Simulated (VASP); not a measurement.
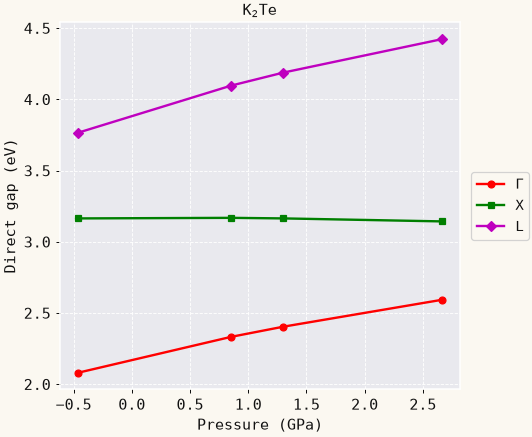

Direct gap at each named k point.

System: antifluorite-type K₂Te, space group Fm-3m, 3 atoms in the primitive cell. The cell is scaled uniformly. VASP 6.6.1; PBE, VASP PAW PBE potentials, release 64 (K_sv, Te), no spin polarisation, no spin-orbit coupling, 6×6×6 k mesh, 520 eV cutoff, Gaussian smearing of 0.02 eV.

**How does each gap move from −0.5 GPa to 2.7 GPa?**

Γ rises by 0.51 eV, X stays within 0.02 eV and L rises by 0.65 eV.

**What are the pressure coefficients?**

Straight lines through the points have slopes of +164 at Γ, −7 at X and +210 at L (meV per GPa). The points bend away from straight lines by up to 0.03 eV, so these are means over the range.

The values:
| pressure | Γ (eV) | X (eV) | L (eV) | volume (Å³/atom) |
| --- | --- | --- | --- | --- |
| −0.5 GPa | 2.08 | 3.16 | 3.77 | 48.38 |
| 0.9 GPa | 2.33 | 3.17 | 4.10 | 43.95 |
| 1.3 GPa | 2.40 | 3.16 | 4.19 | 42.85 |
| 2.7 GPa | 2.59 | 3.14 | 4.42 | 40.19 |

The smallest gap over all k points computed is 2.05, 2.27, 2.33 and 2.48 eV in turn; it lies up to 0.12 eV under the lowest value plotted. Spin-orbit coupling is left out, which matters for Te. LDA, GGA and most meta-GGA functionals understate gaps.

Time and hardware: 4 timed runs behind this (PBE single point; inputs of 3 atoms) took 41 to 72 s of wall time each, on one MPI rank of Intel Xeon 6975P-C (Granite Rapids) or Intel Xeon Platinum 8488C (Sapphire Rapids). Launch command: `mpirun -np 1 vasp_std > vasp.out`. The hosts were shared with other jobs.
